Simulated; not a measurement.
# What a change does: single-point calculation on Ti₂AlC

System: Ti₂AlC (8 atoms in the cell).
Method of run 1: DFT PBEsol, scalar-relativistic, plane waves, PAW, no spin polarisation.

The structure derives from a Materials Project entry. Text and figures count atoms from 1; the logs count them from 0 in places.

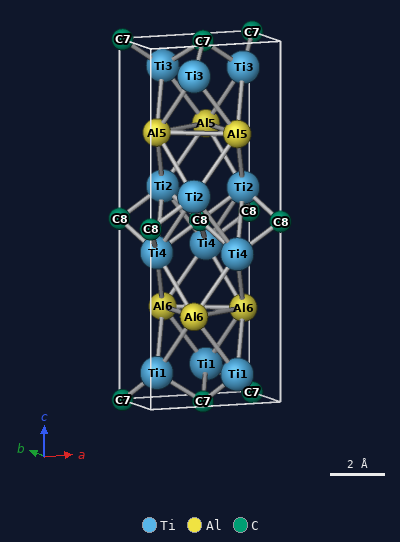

Figure 1. The structure (ball-and-stick view of the cell 2 times as large as that of the calculation, set on its symmetry axes, seen slightly off an axis; atoms are numbered from 1 in the order of the input). An atom can appear more than once, as a periodic image.

## The input, run 1
```yaml
crystal:
  lattice:
    - [3.0379095059, 0.0, 0.0]
    - [-1.5189547529, 2.6309068065, 0.0]
    - [0.0, 0.0, 13.6365022977]
  atoms:
    - { symbol: Ti, position: [0.3333333333, 0.6666666667, 0.0832777519] }
    - { symbol: Ti, position: [0.6666666667, 0.3333333333, 0.5832777519] }
    - { symbol: Ti, position: [0.6666666667, 0.3333333333, 0.9167222481] }
    - { symbol: Ti, position: [0.3333333333, 0.6666666667, 0.4167222481] }
    - { symbol: Al, position: [0.3333333333, 0.6666666667, 0.75] }
    - { symbol: Al, position: [0.6666666667, 0.3333333333, 0.25] }
    - { symbol: C, position: [0.0987521187, 0.0987521187, 0.0] }
    - { symbol: C, position: [0.0, 0.0, 0.5] }
basis:
  ecutwfc: 420
kpoints:
  mp_grid: { grid: [18, 18, 4] }
hamiltonian:
  xc: pbesol
scf:
  occupations: { method: gaussian, width: 0.15 }
output:
  forces: true
  stress: true
  eigenvalues: true
```

Launched with:
```bash
dft run input.yaml --threads 2 --pin off --max-ram 5120MiB --backend cpu --events-out ev --progress --plain --runs-dir out
```

Hardware: 2 threads of AMD EPYC (Zen 5), 32 GiB of memory available, shared host.

## Output, shortened to warnings, some set-up lines, iterations and results (run 1)
```
Basis set: ecut = 420 eV, 2121 PW (Γ), exchange–correlation on 48×48×192 points (8 copies of the dense FFT grid, shifted against one another)
Symmetry: 2 space group operations
k-points: 353 of 1296 (time reversal used)
Initial density: superposition of atomic densities (neutral atoms: chi_scale 0, normalization atom), corrected by the library's trained network
[...]
SCF iter   1: F=—  HF=-11443.398874 eV  |F-HF|=—  |Δ(HF+E_count)|=         —  Δρ=6.91e-3  dr2=1.34e-1  ethr=1.77e-3  ⟨swp⟩=5.7  Hψ=56822  notcnv=0
SCF iter   2: F=—  HF=-11443.385514 eV  |F-HF|=—  |Δ(HF+E_count)|=   1.34e-2  Δρ=3.16e-3  dr2=4.37e-2  ethr=2.16e-4  ⟨swp⟩=1.0  Hψ=16591  notcnv=0  defer=3
SCF iter   3: F=—  HF=-11443.381882 eV  |F-HF|=—  |Δ(HF+E_count)|=   3.63e-3  Δρ=6.44e-4  dr2=2.82e-3  ethr=7.05e-5  ⟨swp⟩=1.2  Hψ=13628  notcnv=0  defer=3
SCF iter   4: F=—  HF=-11443.381753 eV  |F-HF|=—  |Δ(HF+E_count)|=   1.29e-4  Δρ=2.70e-4  dr2=3.29e-4  ethr=4.55e-6  ⟨swp⟩=2.1  Hψ=15515  notcnv=0  defer=3
SCF iter   5: F=—  HF=-11443.381727 eV  |F-HF|=—  |Δ(HF+E_count)|=   2.60e-5  Δρ=7.24e-5  dr2=1.68e-5  ethr=5.30e-7  ⟨swp⟩=2.0  Hψ=16644  notcnv=0  defer=3
SCF iter   6: F=—  HF=-11443.381611 eV  |F-HF|=—  |Δ(HF+E_count)|=   1.16e-4  Δρ=1.84e-5  dr2=8.89e-7  ethr=2.71e-8  ⟨swp⟩=2.2  Hψ=17726  notcnv=0  defer=93
SCF iter   7: F=—  HF=-11443.381611 eV  |F-HF|=—  |Δ(HF+E_count)|=   1.00e-7  Δρ=6.80e-6  dr2=1.33e-7  ethr=1.61e-10  ⟨swp⟩=9.4  Hψ=53056  notcnv=0
SCF iter   8: F=-11443.381611 eV  HF=-11443.381611 eV  |F-HF|=3.04e-9  |Δ(HF+E_count)|=   1.35e-8  Δρ=1.47e-6  dr2=4.31e-9  ethr=1.61e-10  ⟨swp⟩=4.1  Hψ=39311  notcnv=0
SCF 1 converged in 8 iterations: F = -11443.381611 eV  dr2 = 4.31e-9
SCF converged after 8 iterations
Free energy (F): -11443.381611 eV
Harris-Foulkes:  -11443.381611 eV  (|F-HF|=3.04e-9)
Internal energy: -11443.348855 eV  (E = F + TS)
E sigma→0 (E₀):  -11443.365233 eV
Entropy (-TS):   -0.032756 eV (-4.094 meV/atom)
Fermi energy:    11.688750 eV
--- Per-component energies (eV) ---
  E_band       = -617.631911
  E_kinetic    = 1322.054315
  E_local      = -5568.683237  (includes V_loc(G=0)·N_el)
  E_nonlocal   = 107.210705
  E_hartree    = 2446.438302
  E_xc         = -566.971839
  E_vxc        = -670.945170  (∫ρ·V_xc dr)
  E_paw        = -5188.443558  (= ΣΔE_a)
  E_vpaw       = -700.142927  (= ΣTr[D̂ρ^β])
  E_aug_tail   = 0.000495  (compensation charges beyond the density's cutoff)
  E_ewald      = -3995.592053
  E_core_change = 0.638016  (= ΣΔE_core)
  E_smearing   = -0.032756  (= −TS)
  E_closure    = 0.000000  (closes the sum)
  Σ components = -11443.381611   (vs F -11443.381611, Δ=0.00e0)
--- Forces (eV/Å), atoms counted from 1 ---
  atom   1  Ti     0.74895433     2.49686098     1.03349756
  atom   2  Ti     0.00680051     0.01216625     0.04118617
  atom   3  Ti     1.78786788     1.89704396    -1.03349756
  atom   4  Ti     0.00713603     0.01197254    -0.04118617
  atom   5  Al     0.01756768     0.04056821    -0.00835437
  atom   6  Al     0.02634926     0.03549816     0.00835437
  atom   7  C     -2.59865733    -4.50100652     0.00000000
  atom   8  C      0.00397935     0.00689243    -0.00000000
  max |Σ_I F_I| component: 3.99e-6 eV/Å
--- Stress (GPa, compression-positive) ---
        1.927131       0.377088      -1.677559
        0.377088       2.362555       0.968539
       -1.677558       0.968539       3.287921
  P = ⅓ Tr σ = 2.5259 GPa (25.259 kbar)
```

Run 2 used a changed input.

## The two runs side by side

```csv
quantity,run 1,run 2
outcome,converged,converged
free energy per atom (eV),−1430.4227,−1430.4960
"energy per atom, smearing taken to zero (eV)",−1430.4207,−1430.4941
gap on the mesh (eV),0.00,0.00
pressure (GPa),2.53,0.63
largest force (eV/Å),5.197,2.611
SCF iterations,8,7
irreducible k-points,353,353
plane waves at Γ,2121,2121
wall time (shared host),23 s,21 s
```

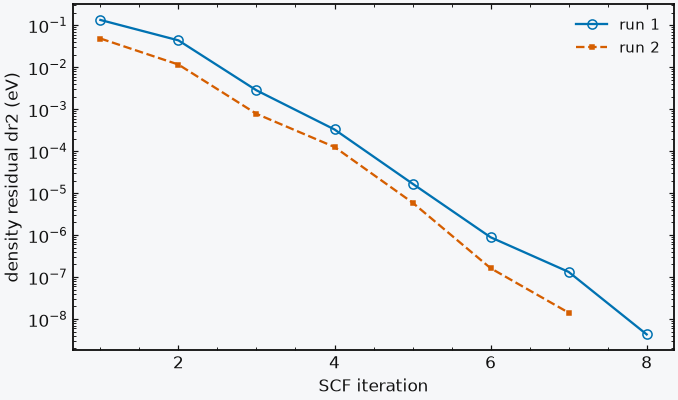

Figure 2. Convergence of the two runs: density residual dr2 against the SCF iteration. Run 1 takes 8 iterations in all, and run 2 takes 7.

Which change of the input explains these differences?

The change (lines with − go, lines with + come):
```diff
-    - { symbol: C, position: [0.0987521187, 0.0987521187, 0.0] }
+    - { symbol: C, position: [-0.0493760593, -0.0493760593, 0.0] }
```

With the same functional and potentials, run 2 lies 73.3 meV per atom lower. The pressure goes from 2.53 to 0.63 GPa. The largest force goes from 5.197 to 2.611 eV/Å. The SCF takes 7 iterations against 8.

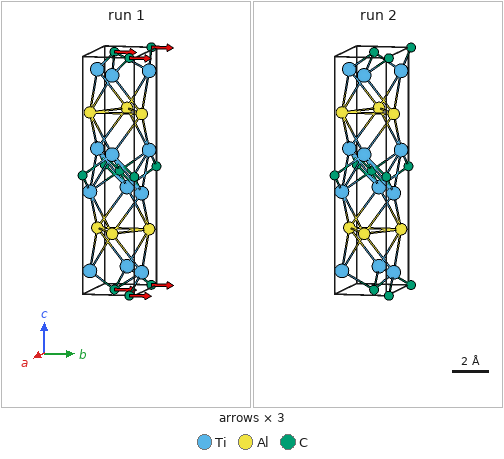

Figure 3. The two input geometries at one scale (ball-and-stick view of the cell 2 times as large as that of the calculation, set on its symmetry axes, seen slightly off an axis). The red arrows on the first give the shifts of the atoms relative to the cell, magnified 3 times. The largest move is that of a C atom, 0.45 Å. Ti and Al stay in place. The cell doesn't change. Among the contacts that change: C–Ti 2.317 → 1.983 Å, C–Ti 1.883 → 2.201 Å, C–Ti 2.111 → 2.095 Å.

## Output, shortened to warnings, some set-up lines, iterations and results (run 2)
```
Basis set: ecut = 420 eV, 2121 PW (Γ), exchange–correlation on 48×48×192 points (8 copies of the dense FFT grid, shifted against one another)
Symmetry: 2 space group operations
k-points: 353 of 1296 (time reversal used)
Initial density: superposition of atomic densities (neutral atoms: chi_scale 0, normalization atom), corrected by the library's trained network
[...]
SCF iter   1: F=—  HF=-11443.981490 eV  |F-HF|=—  |Δ(HF+E_count)|=         —  Δρ=6.30e-3  dr2=4.84e-2  ethr=1.77e-3  ⟨swp⟩=5.8  Hψ=56712  notcnv=0
SCF iter   2: F=—  HF=-11443.970522 eV  |F-HF|=—  |Δ(HF+E_count)|=   1.10e-2  Δρ=2.77e-3  dr2=1.16e-2  ethr=7.81e-5  ⟨swp⟩=2.3  Hψ=21095  notcnv=0  defer=2
SCF iter   3: F=—  HF=-11443.968072 eV  |F-HF|=—  |Δ(HF+E_count)|=   2.45e-3  Δρ=5.88e-4  dr2=7.76e-4  ethr=1.87e-5  ⟨swp⟩=2.0  Hψ=17976  notcnv=0  defer=2
SCF iter   4: F=—  HF=-11443.967994 eV  |F-HF|=—  |Δ(HF+E_count)|=   7.81e-5  Δρ=1.94e-4  dr2=1.26e-4  ethr=1.25e-6  ⟨swp⟩=2.0  Hψ=16354  notcnv=0  defer=2
SCF iter   5: F=—  HF=-11443.967977 eV  |F-HF|=—  |Δ(HF+E_count)|=   1.65e-5  Δρ=3.74e-5  dr2=5.95e-6  ethr=2.03e-7  ⟨swp⟩=2.0  Hψ=15569  notcnv=0  defer=2
SCF iter   6: F=—  HF=-11443.967863 eV  |F-HF|=—  |Δ(HF+E_count)|=   1.15e-4  Δρ=9.10e-6  dr2=1.63e-7  ethr=9.59e-9  ⟨swp⟩=2.0  Hψ=17372  notcnv=0  defer=12
SCF iter   7: F=-11443.967863 eV  HF=-11443.967863 eV  |F-HF|=1.23e-8  |Δ(HF+E_count)|=   2.18e-8  Δρ=2.48e-6  dr2=1.42e-8  ethr=1.61e-10  ⟨swp⟩=9.3  Hψ=51158  notcnv=0
SCF 1 converged in 7 iterations: F = -11443.967863 eV  dr2 = 1.42e-8
SCF converged after 7 iterations
Free energy (F): -11443.967863 eV
Harris-Foulkes:  -11443.967863 eV  (|F-HF|=1.23e-8)
Internal energy: -11443.937434 eV  (E = F + TS)
E sigma→0 (E₀):  -11443.952649 eV
Entropy (-TS):   -0.030428 eV (-3.804 meV/atom)
Fermi energy:    11.675202 eV
--- Per-component energies (eV) ---
  E_band       = -617.730452
  E_kinetic    = 1320.072455
  E_local      = -5555.526988  (includes V_loc(G=0)·N_el)
  E_nonlocal   = 106.353094
  E_hartree    = 2440.648485
  E_xc         = -566.696342
  E_vxc        = -670.589897  (∫ρ·V_xc dr)
  E_paw        = -5187.907978  (= ΣΔE_a)
  E_vpaw       = -699.332061  (= ΣTr[D̂ρ^β])
  E_aug_tail   = 0.000489  (compensation charges beyond the density's cutoff)
  E_ewald      = -4001.518666
  E_core_change = 0.638016  (= ΣΔE_core)
  E_smearing   = -0.030428  (= −TS)
  E_closure    = 0.000000  (closes the sum)
  Σ components = -11443.967863   (vs F -11443.967863, Δ=0.00e0)
--- Forces (eV/Å), atoms counted from 1 ---
  atom   1  Ti    -0.75793760    -1.02975404     0.26279126
  atom   2  Ti    -0.00405322    -0.00698746     0.02139169
  atom   3  Ti    -0.51282436    -1.17127024    -0.26279126
  atom   4  Ti    -0.00402471    -0.00700392    -0.02139169
  atom   5  Al    -0.01314142    -0.02026372    -0.00289656
  atom   6  Al    -0.01097819    -0.02151267     0.00289656
  atom   7  C      1.30534212     2.26091887    -0.00000000
  atom   8  C     -0.00238913    -0.00413810     0.00000000
  max |Σ_I F_I| component: 1.13e-5 eV/Å
--- Stress (GPa, compression-positive) ---
        0.461302       0.113139      -0.395684
        0.113139       0.591944       0.228448
       -0.395683       0.228448       0.848699
  P = ⅓ Tr σ = 0.6340 GPa (6.340 kbar)
```
